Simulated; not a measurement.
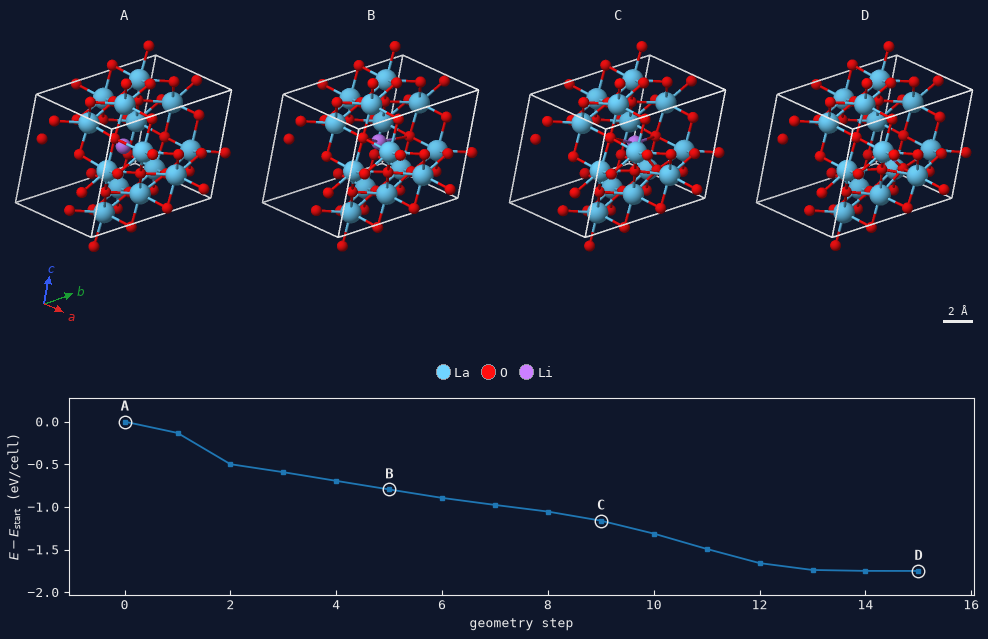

Frames of a relaxation of a defect cell of composition LiLa$_{12}$O$_{18}$, marked on the history of the run. The picture is a ball-and-stick view of the cell of the calculation (origin shifted), seen from a free direction.

The calculation used DFT PBE, scalar-relativistic, plane waves, PAW. (plane-wave cutoff 420 eV; k-point mesh 2 × 2 × 2; occupations gaussian; smearing width 0.02 eV; mesh shifted by (0.5, 0.5, 0.5); collinear spin; atoms relaxed in a fixed cell; force threshold 0.03 eV/Å; at most 40 steps)

### What happens along the run?

The energy falls by 1.750 eV per cell of the calculation in 15 geometry steps. The largest force component goes from 0.87 to 0.0041 eV/Å. The atom that moves furthest is the Li atom (1.89 Å roughly along [3 1 0]). Largest moves by element: Li 1.89 Å, O 0.47 Å, La 0.11 Å. The cell stays as it was. Among the contacts that change: La–Li 4.829 → 3.030 Å, Li–O 3.583 → 1.890 Å, Li–O 3.437 → 1.890 Å, La–Li 3.623 → 3.030 Å. New near contacts form: Li–O (3.44 → 1.89 Å), Li–O (3.58 → 1.89 Å). Among the angles between lasting bonds that change: O–La–O 82.1° → 67.8°, O–La–O 140.2° → 126.5°, O–La–O 139.5° → 127.1°. The program noted that the starting moments weren't kept. The run took 8.8 min on 8 threads of Arm Neoverse V1 (shared host), peak memory 4.1 GiB. From step 0 to 5: the Li atom moves most (0.79 Å), energy −0.795 eV per cell of the calculation. From step 5 to 9: the Li atom moves most (0.73 Å), energy −0.366 eV per cell of the calculation. From step 9 to 15: the Li atom moves most (0.77 Å), energy −0.589 eV per cell of the calculation.
